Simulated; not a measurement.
**Geometry relaxation, with input and output: Zr8O17 (charge −2) (part 4 of 4)**

Zr8O17 (defect cell, 25 atoms in the cell, total charge −2); DFT, PBE, plane waves, PAW, spin-polarised; cutoff 420 eV, 2×2×2 k-mesh, Gaussian smearing of 0.02 eV, collinear spins. The structure derives from a Materials Project entry. Some settings of this run were made unusual or wrong on purpose.

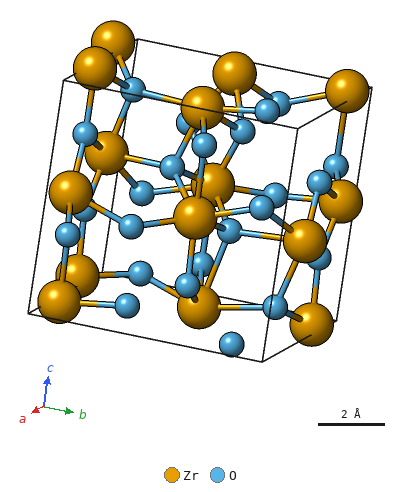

The geometry at step 14 of the log (ball-and-stick view of the cell of the calculation, seen slightly off an axis).

Trajectory as extended XYZ, continued
```
25
Lattice="-4.2974 0.0000 -5.2918 5.1896 5.2421 -0.0120 5.1896 -5.2421 -0.0120" Properties=species:S:1:pos:R:3:forces:R:3 step=10 energy=-43132.17030
Zr    4.2077   -0.1641   -1.1765   -0.0176  -0.0642   0.0279
Zr    9.2135   -0.3133   -1.3023    0.0273   0.0119  -0.0446
Zr    4.3746   -2.3782   -3.8765    0.0222   0.0497  -0.0094
Zr    4.6438    2.9592   -4.0098   -0.0016  -0.0027   0.0091
Zr    1.8486   -2.7675   -1.5511    0.0051   0.0079   0.0129
Zr    1.4377    2.5415   -1.4204   -0.1140   0.0374  -0.0562
Zr   -3.1871    0.0546   -4.1385    0.0496  -0.0390  -0.0179
Zr    2.2418    0.4087   -4.0988   -0.0111   0.0444  -0.0052
O     5.6961    1.2127   -0.6716   -0.0157  -0.0242   0.0308
O     0.5537    0.7312   -0.8285   -0.0286  -0.0030  -0.0244
O     1.0600   -3.4759   -3.5488   -0.0234   0.0008  -0.0052
O     0.8899    1.8612   -3.2944    0.0200  -0.0120  -0.0260
O    -1.5479    1.5017   -5.1725   -0.0255  -0.0338   0.0337
O     3.7830    1.3673   -5.1659   -0.0011   0.0091  -0.0404
O     2.9385   -1.2848   -2.8425   -0.0203   0.0238  -0.0626
O     3.0079    3.8920   -2.8924    0.0183  -0.0080  -0.0260
O     3.2880   -4.0084   -2.5414    0.0264   0.0371   0.0105
O     3.3001    1.2648   -2.5165   -0.0150  -0.0271   0.0491
O     2.4010   -1.2378   -0.1894    0.0206   0.0125  -0.0301
O     7.5150   -1.1742   -0.2002    0.0276   0.0317   0.0812
O     4.7233   -2.2169   -0.7977    0.0299  -0.0196   0.0495
O     5.3514    3.5657   -2.0729    0.0140  -0.0286  -0.0174
O     5.6971   -1.2056   -4.8919   -0.0131  -0.0012   0.0471
O     0.4086   -0.4925   -4.3717    0.0341  -0.0062   0.0153
O     5.6929   -0.7967   -2.4927   -0.0081   0.0039  -0.0020
25
Lattice="-4.2974 0.0000 -5.2918 5.1896 5.2421 -0.0120 5.1896 -5.2421 -0.0120" Properties=species:S:1:pos:R:3:forces:R:3 step=11 energy=-43132.19226
Zr    4.1789   -0.1893   -1.1533   -0.0271   0.0168   0.0886
Zr    9.2352   -0.3043   -1.3186   -0.0096   0.0045   0.0272
Zr    4.3906   -2.3248   -3.8977   -0.0065   0.0535  -0.1551
Zr    4.6377    2.9283   -3.9902   -0.0298   0.0312  -0.0335
Zr    1.8434   -2.7991   -1.5581   -0.0348   0.0124   0.0641
Zr    1.3912    2.5902   -1.4541    0.2128  -0.0875   0.0573
Zr   -3.0820    0.1150   -4.2034    0.0312   0.0239  -0.0674
Zr    2.2281    0.4107   -4.0910   -0.0463  -0.0066   0.0193
O     5.6881    1.1684   -0.6781    0.0106  -0.0106  -0.0093
O     0.5803    0.7410   -0.9011    0.0300  -0.0241  -0.0359
O     1.0453   -3.5193   -3.5273    0.0243  -0.0367  -0.0079
O     0.9111    1.8973   -3.3421   -0.0260  -0.0220  -0.0237
O    -1.5569    1.4893   -5.1570   -0.0356  -0.0146   0.0573
O     3.7615    1.3702   -5.1779    0.0075   0.0056  -0.0149
O     2.9210   -1.2943   -2.8508   -0.0102  -0.0053   0.0187
O     3.0012    3.9256   -2.9156    0.0045   0.0010   0.0123
O     3.3193   -3.9827   -2.5460   -0.0001   0.0114  -0.0348
O     3.3087    1.2573   -2.5183    0.0141   0.0132  -0.0196
O     2.4058   -1.2446   -0.2154    0.0195  -0.0313  -0.0029
O     7.5434   -1.1814   -0.2044    0.0129   0.0267  -0.0168
O     4.7322   -2.2371   -0.6945   -0.0470   0.0701   0.0228
O     5.3251    3.5130   -2.0393    0.0084   0.0012  -0.0048
O     5.7107   -1.1046   -4.8617   -0.0078  -0.0430  -0.0293
O     0.3891   -0.4910   -4.3182   -0.0440  -0.0165  -0.0017
O     5.6303   -0.8892   -2.4506   -0.0512   0.0264   0.0899
25
Lattice="-4.2974 0.0000 -5.2918 5.1896 5.2421 -0.0120 5.1896 -5.2421 -0.0120" Properties=species:S:1:pos:R:3:forces:R:3 step=12 energy=-43132.06605 accepted=F
Zr    4.1251   -0.2170   -1.0942    0.3405  -0.1789  -0.3088
Zr    9.2720   -0.2835   -1.3493   -0.0376   0.1607  -0.2501
Zr    4.4098   -2.2358   -3.9608    0.2858   0.0248   0.7510
Zr    4.6254    2.8886   -3.9743    0.1278  -0.2633   0.3367
Zr    1.8240   -2.8457   -1.5597    0.0413  -0.1560  -0.3925
Zr    1.3801    2.6341   -1.4880   -0.1033  -0.2712  -0.1458
Zr   -2.9368    0.1916   -4.3110   -0.8750  -0.2425   1.0031
Zr    2.1932    0.4100   -4.0723   -0.1101   0.0290   0.1096
O     5.6692    1.1047   -0.6793   -0.0691  -0.0876   0.0366
O     0.6420    0.7393   -1.0190    0.0967   0.1247  -0.0484
O     1.0264   -3.5901   -3.5064    0.1459  -0.1427   0.0799
O     0.9323    1.9463   -3.4080    0.0266   0.0940   0.0061
O    -1.5755    1.4694   -5.1240    0.7594   0.6497  -0.7409
O     3.7243    1.3734   -5.1949   -0.0252  -0.0696   0.0526
O     2.8959   -1.3106   -2.8572   -0.0153   0.1261  -0.1549
O     2.9898    3.9769   -2.9486   -0.0767  -0.0179   0.1706
O     3.3611   -3.9361   -2.5613    0.0157  -0.0775   0.1555
O     3.3200    1.2483   -2.5229   -0.1019   0.0989   0.0964
O     2.4134   -1.2668   -0.2510   -0.1387   0.0216   0.0979
O     7.5950   -1.1722   -0.2251   -0.1462  -0.2491  -0.1542
O     4.7641   -2.2522   -0.5201    0.3619   0.0114  -0.3513
O     5.2871    3.4391   -2.0025   -0.0524   0.1177   0.1238
O     5.7406   -0.9774   -4.8422   -0.1402  -0.1039   0.0229
O     0.3316   -0.4758   -4.2266   -0.0688   0.2369  -0.0361
O     5.5289   -1.0139   -2.3661   -0.2417   0.1645  -0.4595
25
Lattice="-4.2974 0.0000 -5.2918 5.1896 5.2421 -0.0120 5.1896 -5.2421 -0.0120" Properties=species:S:1:pos:R:3:forces:R:3 step=13 energy=-43132.21122
Zr    4.1555   -0.2093   -1.1264    0.0024  -0.0554  -0.0052
Zr    9.2523   -0.2869   -1.3330   -0.0029  -0.0053   0.0015
Zr    4.4024   -2.2687   -3.9125    0.0356   0.0139   0.0221
Zr    4.6326    2.9058   -3.9780   -0.0010   0.0010  -0.0272
Zr    1.8312   -2.8250   -1.5604    0.0044   0.0253   0.0132
Zr    1.4173    2.5955   -1.4745   -0.0334  -0.0238  -0.0125
Zr   -3.0240    0.1492   -4.2404    0.0465   0.0265  -0.0372
Zr    2.1999    0.4114   -4.0810   -0.0106  -0.0059   0.0145
O     5.6846    1.1259   -0.6844   -0.0019  -0.0228  -0.0052
O     0.6214    0.7377   -0.9567    0.0054  -0.0221  -0.0167
O     1.0343   -3.5636   -3.5095   -0.0074   0.0036   0.0039
O     0.9224    1.9244   -3.3786   -0.0096   0.0112   0.0252
O    -1.5484    1.4935   -5.1595   -0.0219  -0.0012   0.0101
O     3.7494    1.3665   -5.1836   -0.0013  -0.0213  -0.0130
O     2.8916   -1.2947   -2.8512    0.0089   0.0016  -0.0319
O     2.9837    3.9511   -2.9171    0.0017   0.0001   0.0281
O     3.3428   -3.9553   -2.5537   -0.0044  -0.0018   0.0097
O     3.3002    1.2668   -2.5208    0.0041  -0.0032   0.0099
O     2.4108   -1.2674   -0.2237   -0.0147   0.0024   0.0204
O     7.5667   -1.1798   -0.2170    0.0145   0.0095   0.0059
O     4.7777   -2.2386   -0.6076    0.0271   0.0372  -0.0097
O     5.3036    3.4774   -2.0219    0.0006  -0.0001  -0.0028
O     5.7322   -1.0545   -4.8630   -0.0169   0.0317  -0.0277
O     0.3408   -0.4724   -4.2719    0.0050   0.0124   0.0198
O     5.5582   -0.9445   -2.4380   -0.0302  -0.0137   0.0048
25
Lattice="-4.2974 0.0000 -5.2918 5.1896 5.2421 -0.0120 5.1896 -5.2421 -0.0120" Properties=species:S:1:pos:R:3:forces:R:3 step=14 energy=-43132.20896 accepted=F
Zr    4.1339   -0.2413   -1.1082    0.0322   0.1992   0.0292
Zr    9.2662   -0.2715   -1.3448   -0.0727  -0.0701  -0.0169
Zr    4.4231   -2.2136   -3.9191   -0.0365  -0.0537  -0.1541
Zr    4.6269    2.8829   -3.9668   -0.0120  -0.0009   0.1661
Zr    1.8214   -2.8459   -1.5617   -0.0974  -0.0734  -0.0714
Zr    1.4225    2.6035   -1.4972    0.1443   0.0142   0.1050
Zr   -2.9540    0.1971   -4.2817   -0.1446  -0.1222   0.1994
Zr    2.1749    0.4092   -4.0695    0.0370  -0.0419  -0.0703
O     5.6829    1.0749   -0.6960   -0.0101  -0.0309   0.0128
O     0.6592    0.7334   -1.0157    0.0484   0.0629   0.0105
O     1.0251   -3.5984   -3.4936    0.0392  -0.0445   0.0165
O     0.9347    1.9504   -3.4082    0.0338  -0.0010  -0.0623
O    -1.5394    1.5025   -5.1625    0.0728   0.0376  -0.1124
O     3.7372    1.3571   -5.1917    0.0211   0.0777   0.0183
O     2.8675   -1.2987   -2.8598   -0.0678   0.0493   0.0562
O     2.9648    3.9793   -2.9118   -0.0223  -0.0037  -0.0708
O     3.3624   -3.9310   -2.5558    0.0026   0.0584  -0.0023
O     3.2989    1.2703   -2.5237   -0.0202  -0.0283  -0.0131
O     2.4100   -1.2867   -0.2249    0.0215  -0.0065  -0.0237
O     7.5896   -1.1833   -0.2285   -0.0284   0.0004   0.0001
O     4.8196   -2.2387   -0.5274    0.0267   0.0016  -0.0447
O     5.2799    3.4432   -2.0013    0.0495  -0.0319  -0.0080
O     5.7489   -0.9864   -4.8608   -0.0061   0.0096   0.0812
O     0.2996   -0.4559   -4.2244   -0.0557  -0.0151  -0.0196
O     5.4831   -1.0081   -2.4297    0.0447   0.0135  -0.0257
25
Lattice="-4.2974 0.0000 -5.2918 5.1896 5.2421 -0.0120 5.1896 -5.2421 -0.0120" Properties=species:S:1:pos:R:3:forces:R:3 step=15 energy=-43132.21690
Zr    4.1436   -0.2202   -1.1167    0.0057  -0.0227  -0.0063
Zr    9.2584   -0.2796   -1.3394   -0.0019  -0.0017   0.0000
Zr    4.4120   -2.2447   -3.9175    0.0067   0.0028   0.0156
Zr    4.6296    2.8951   -3.9698    0.0034   0.0057  -0.0068
Zr    1.8258   -2.8360   -1.5620    0.0045   0.0099  -0.0036
Zr    1.4208    2.5994   -1.4831   -0.0090  -0.0076  -0.0065
Zr   -2.9945    0.1678   -4.2569    0.0206   0.0085  -0.0153
Zr    2.1896    0.4083   -4.0782   -0.0081  -0.0096   0.0102
O     5.6852    1.0986   -0.6907    0.0003  -0.0121   0.0016
O     0.6385    0.7371   -0.9835    0.0055  -0.0075  -0.0067
O     1.0292   -3.5835   -3.4990   -0.0001   0.0008   0.0015
O     0.9325    1.9387   -3.3951    0.0004   0.0021   0.0018
O    -1.5429    1.4976   -5.1660   -0.0044   0.0009   0.0010
O     3.7452    1.3658   -5.1889   -0.0032  -0.0083  -0.0058
O     2.8770   -1.2970   -2.8555   -0.0004  -0.0010  -0.0108
O     2.9737    3.9632   -2.9151   -0.0001   0.0032   0.0132
O     3.3547   -3.9417   -2.5563   -0.0039   0.0007   0.0039
O     3.3022    1.2660   -2.5256    0.0016   0.0030   0.0022
O     2.4105   -1.2763   -0.2250   -0.0047  -0.0018   0.0082
O     7.5777   -1.1793   -0.2221    0.0006   0.0026   0.0010
O     4.8018   -2.2351   -0.5655    0.0169   0.0179  -0.0006
O     5.2922    3.4593   -2.0103   -0.0020  -0.0046   0.0009
O     5.7388   -1.0211   -4.8612   -0.0099   0.0189  -0.0108
O     0.3174   -0.4620   -4.2456   -0.0048   0.0029   0.0075
O     5.5202   -0.9760   -2.4359   -0.0137  -0.0029   0.0044
25
Lattice="-4.2974 0.0000 -5.2918 5.1896 5.2421 -0.0120 5.1896 -5.2421 -0.0120" Properties=species:S:1:pos:R:3:forces:R:3 step=16 energy=-43132.21794
Zr    4.1333   -0.2300   -1.1082   -0.0034   0.0158   0.0129
Zr    9.2638   -0.2722   -1.3451    0.0182  -0.0039   0.0089
Zr    4.4184   -2.2226   -3.9207    0.0083  -0.0376  -0.0361
Zr    4.6279    2.8855   -3.9611   -0.0113  -0.0176  -0.0072
Zr    1.8212   -2.8476   -1.5648   -0.0077  -0.0040   0.0168
Zr    1.4254    2.6042   -1.4929    0.0062  -0.0175   0.0047
Zr   -2.9654    0.1853   -4.2737   -0.0490  -0.0307   0.0311
Zr    2.1785    0.4034   -4.0747    0.0029   0.0205  -0.0133
O     5.6865    1.0722   -0.6957   -0.0131  -0.0188   0.0037
O     0.6554    0.7374   -1.0090   -0.0042  -0.0028  -0.0103
O     1.0260   -3.6021   -3.4899    0.0140  -0.0074   0.0045
O     0.9428    1.9525   -3.4136   -0.0085   0.0127   0.0011
O    -1.5362    1.5010   -5.1733    0.0270   0.0265  -0.0216
O     3.7405    1.3651   -5.1935    0.0057  -0.0031  -0.0054
O     2.8610   -1.3001   -2.8575    0.0026   0.0175  -0.0154
O     2.9646    3.9759   -2.9136   -0.0070  -0.0038   0.0115
O     3.3658   -3.9291   -2.5593    0.0101   0.0083  -0.0017
O     3.3039    1.2666   -2.5315    0.0005  -0.0103   0.0084
O     2.4115   -1.2860   -0.2270   -0.0088   0.0143   0.0136
O     7.5856   -1.1792   -0.2266    0.0091  -0.0017   0.0039
O     4.8269   -2.2314   -0.5243    0.0259   0.0153  -0.0299
O     5.2802    3.4402   -1.9976   -0.0062   0.0126   0.0078
O     5.7428   -0.9873   -4.8579   -0.0100   0.0041   0.0057
O     0.2933   -0.4525   -4.2205   -0.0099   0.0106   0.0045
O     5.4854   -1.0048   -2.4328    0.0084   0.0012   0.0018
25
Lattice="-4.2974 0.0000 -5.2918 5.1896 5.2421 -0.0120 5.1896 -5.2421 -0.0120" Properties=species:S:1:pos:R:3:forces:R:3 step=17 energy=-43132.21863
Zr    4.1334   -0.2288   -1.1085    0.0003   0.0007   0.0006
Zr    9.2648   -0.2720   -1.3451   -0.0008   0.0023   0.0024
Zr    4.4161   -2.2292   -3.9229   -0.0033   0.0068   0.0031
Zr    4.6274    2.8858   -3.9612    0.0024   0.0016  -0.0006
Zr    1.8215   -2.8466   -1.5639    0.0010  -0.0011   0.0013
Zr    1.4263    2.6048   -1.4927   -0.0022  -0.0034   0.0027
Zr   -2.9733    0.1799   -4.2696    0.0028   0.0018  -0.0040
Zr    2.1793    0.4037   -4.0759   -0.0011  -0.0043   0.0003
O     5.6867    1.0713   -0.6951    0.0031   0.0030   0.0001
O     0.6541    0.7371   -1.0088    0.0005   0.0034   0.0019
O     1.0274   -3.5999   -3.4901   -0.0003   0.0024   0.0016
O     0.9439    1.9536   -3.4138    0.0010   0.0003  -0.0016
O    -1.5365    1.5006   -5.1764    0.0035  -0.0031   0.0010
O     3.7427    1.3654   -5.1956   -0.0013  -0.0018   0.0006
O     2.8623   -1.2996   -2.8584   -0.0047   0.0009   0.0003
O     2.9634    3.9740   -2.9106    0.0009  -0.0012  -0.0050
O     3.3668   -3.9282   -2.5602    0.0012   0.0010   0.0002
O     3.3063    1.2660   -2.5339   -0.0033  -0.0003   0.0012
O     2.4103   -1.2858   -0.2245   -0.0014   0.0012  -0.0025
O     7.5864   -1.1794   -0.2260    0.0018   0.0021   0.0038
O     4.8292   -2.2273   -0.5257    0.0016  -0.0009  -0.0067
O     5.2801    3.4399   -1.9962   -0.0010  -0.0016  -0.0026
O     5.7409   -0.9890   -4.8576   -0.0037  -0.0025  -0.0001
O     0.2913   -0.4508   -4.2178    0.0045  -0.0003  -0.0034
O     5.4884   -1.0011   -2.4343   -0.0014  -0.0071   0.0056
```

What the run reported

| quantity | value |
| --- | --- |
| outcome | converged |
| electrons treated | 200 |
| free energy | −43132.2186 eV |
| Fermi energy | 12.631 eV |
| gap on the k-point mesh | 3.35 eV |
| net moment of the cell | 0.00 μB |
| integrated absolute moment | 0.00 μB |
| final volume | 288.46 Å³ |
| largest force (length of the vector) at the end | 0.009 eV/Å |
| wall time | 2.1 min (CPU time 16 min) |
| peak memory | 1.6 GiB |

Notes

A setting was made wrong on purpose: a spin that needn't suit the system (`magnetization`). The run converged; whether the setting changed the result can't be told without a sound run beside it. Warnings of the run: starting moments were lost or changed.
